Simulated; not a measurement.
Take the following structure.

```xyz
6
Lattice="2.4450 0.0000 0.0000 -1.2225 2.1175 0.0000 0.0000 0.0000 9.6180" Properties=species:S:1:pos:R:3 pbc="T T T"
C     0.0000    1.4116    8.1140
C     0.0000    0.0000    1.5021
C     1.2225    0.7058    4.8080
C     0.0000    1.4116    4.8099
C     0.0000    0.0000    8.1159
C     1.2225    0.7058    1.5039
```

### What does this file describe?

The element is carbon. The structure has P-3m1 (No. 164) symmetry and a primitive hexagonal lattice. The cell holds six atoms. The neighbours of C are three C in a trigonal planar arrangement at 1.41 Å. The bonds build C layers parallel to (001).

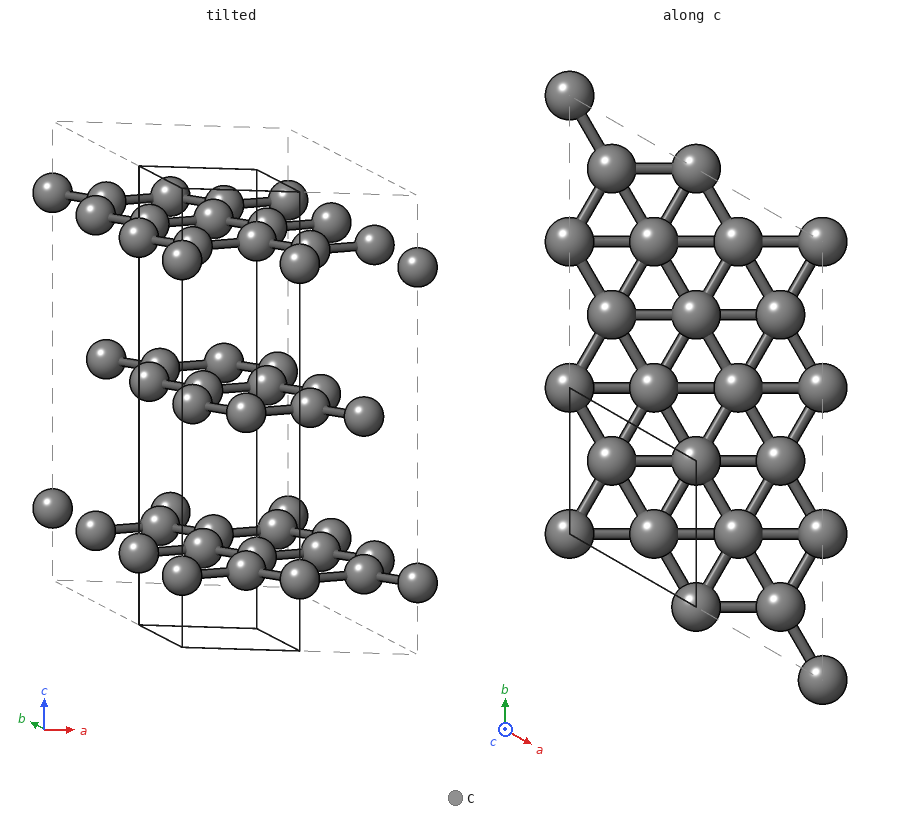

Structure drawing (ball-and-stick), viewed slightly off an axis and along the c axis. The solid frame is a single conventional unit cell within a 2×3×1 block. Colours: carbon grey.

The structure was taken from a structure as deposited in the Crystallography Open Database. The cell was then strained or its atoms displaced on purpose. It went into a calculation with the program.

Timing: the LDA single point behind this (6 atoms in its input) took 3.2 s (wall time) on 2 threads of Intel Xeon at 2.5 GHz (Skylake/Cascade Lake), with a peak memory of 0.33 GiB. The host was shared, so the time is rough. The program was a development build.
